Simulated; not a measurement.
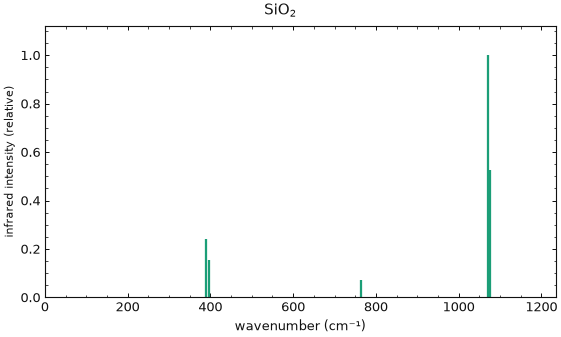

Calculation: infrared-active and silent optical phonons at the zone centre of an insulator with atoms at rest in the given cell, intensity summed over the level, zero macroscopic field, imaginary frequencies are negative; PAW. Level: PBEsol, no spin polarisation.

| setting | value |
| --- | --- |
| wave cutoff | 420 eV |
| k mesh | 6×6×4 |
| occupations | fixed |
| pressure | 0 GPa |

Starting cell:
```
Si O
1.0
     5.08022    0.00000    0.00000
    -2.54011    4.39960    0.00000
     0.00000    0.00000    5.55837
Si O
3 6
Direct
  0.00000 0.50000 0.33333
  0.50000 0.50000 0.66667
  0.50000 0.00000 0.00000
  0.58451 0.79225 0.83333
  0.79225 0.58451 0.50000
  0.79225 0.20775 0.16667
  0.41549 0.20775 0.83333
  0.20775 0.41549 0.50000
  0.20775 0.79225 0.16667
```

Caption: Infrared spectrum of the zone-centre phonons for SiO₂, space group P6_422 (No. 181). The spectrum is scaled to its strongest line. These are zero-field (TO) frequencies; inactive modes don't show. Modes with imaginary frequency are left out of the spectrum.

One mode is imaginary, the softest at 62.8i cm⁻¹, so the structure is dynamically unstable. The strongest infrared line is at 1071.1 cm⁻¹, followed by 1075.2 (52 % of it), 388.3 (24 % of it) and 395.5 (16 % of it).

Input file:
```
crystal:
  lattice:
    - [5.0802226892, 0.0, 0.0]
    - [-2.5401113446, 4.3996019058, 0.0]
    - [0.0, 0.0, 5.5583698988]
  atoms:
    - { symbol: Si, position: [0.0, 0.5, 0.3333333333] }
    - { symbol: Si, position: [0.5, 0.5, 0.6666666667] }
    - { symbol: Si, position: [0.5, 0.0, 0.0] }
    - { symbol: O, position: [0.5845091951, 0.7922545976, 0.8333333333] }
    - { symbol: O, position: [0.7922545976, 0.5845091951, 0.5] }
    - { symbol: O, position: [0.7922545976, 0.2077454024, 0.1666666667] }
    - { symbol: O, position: [0.4154908049, 0.2077454024, 0.8333333333] }
    - { symbol: O, position: [0.2077454024, 0.4154908049, 0.5] }
    - { symbol: O, position: [0.2077454024, 0.7922545976, 0.1666666667] }
basis:
  ecutwfc: 420
kpoints:
  mp_grid: { grid: [6, 6, 4] }
hamiltonian:
  xc: pbesol
scf:
  occupations: { method: fixed }
output:
  eigenvalues: true
phonons:
  method: dfpt
  dielectric: true
  rigid_motions: translations
  eigenvectors: true
```

Run as:
```bash
dft run input.yaml --threads 4 --pin off --max-ram 12288MiB --backend cpu --events-out ev --progress --plain --runs-dir out
```

Cost: the PBEsol phonon run behind this took 60 s of wall time on 4 threads of Arm Neoverse V2, with a peak memory of 1.5 GiB. The host was shared with other jobs. The program was a development build.
